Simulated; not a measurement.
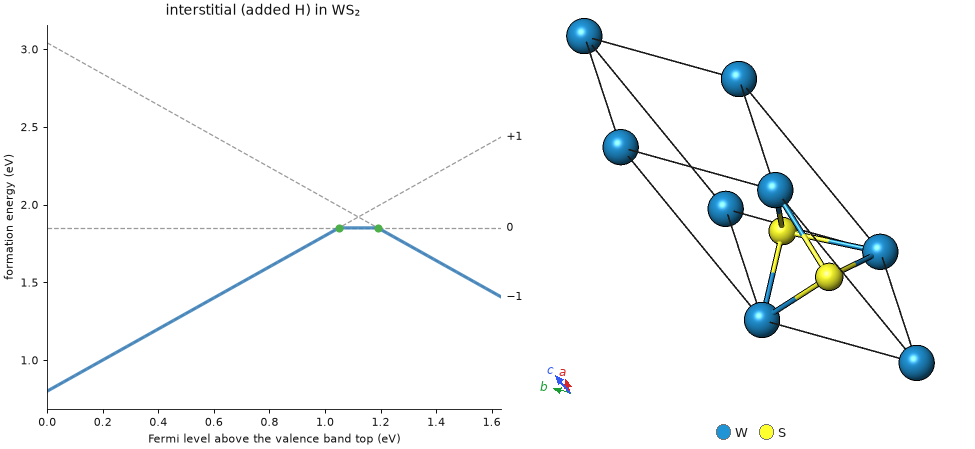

**Figure.** Formation energy of each charge state against the Fermi level for interstitial (added H) in WS₂. The thick line follows the lowest charge state; the axis spans the host's computed gap. The cell is drawn beside the plot.

The stable charge changes at 1.05 eV (+1/0) and 1.19 eV (0/−1) above the valence band top. Of the charges run, the lowest is +1 at the valence band top, +1 at mid-gap and −1 at the conduction band bottom, 1.64 eV higher. With the Fermi level at mid-gap the formation energy is 1.6 eV against the elements' standard states.

Calculation: charge states of a point defect in a periodic supercell, each relaxed, energies over the elements' standard states with the Fermi level at the host's valence band top, point-charge and potential alignment terms added, no band filling term, levels over that top; plane waves with PAW datasets; energies extrapolated to zero smearing. Level: PBE, allowed.

host atoms in supercell 39; wave cutoff 420 eV; k mesh 2×2×2; occupations Gaussian; smearing width 0.01 eV; k shift (0.5, 0.5, 0.5) (mesh steps); start displacement 0.06 Å; defect kind interstitial; added element H; defect place (0.0312, 0.0312, 0.4062) (fraction of the host cell vector); host gap 1.635 eV; static dielectric xx yy zz (11.59, 11.59, 3.21).

Cell as given: a = 7.698 Å, b = 7.698 Å, c = 7.698 Å, α = 23.90°, β = 23.90°, γ = 23.90°; 3 atoms.

Caveats: a crossing between the sampled k points may be missed; charged cell in a neutralising background; coarse k mesh; random start near the defect, other minima possible; small supercell.

Wall time of the runs: PBE single point (39 atoms), 8.5 s; PBE relaxation (3 runs, 40 atoms), 84 s to 16 min each. They ran on 4 threads of Intel Xeon 6975P-C (Granite Rapids). Launch command: `dft run input.yaml --threads 4 --pin off --max-ram 10240MiB --backend cpu --events-out ev --progress --plain --runs-dir out`. The times give a sense of scale, and aren't a controlled comparison. The machines were shared, so the times are rough. The program was a development build.
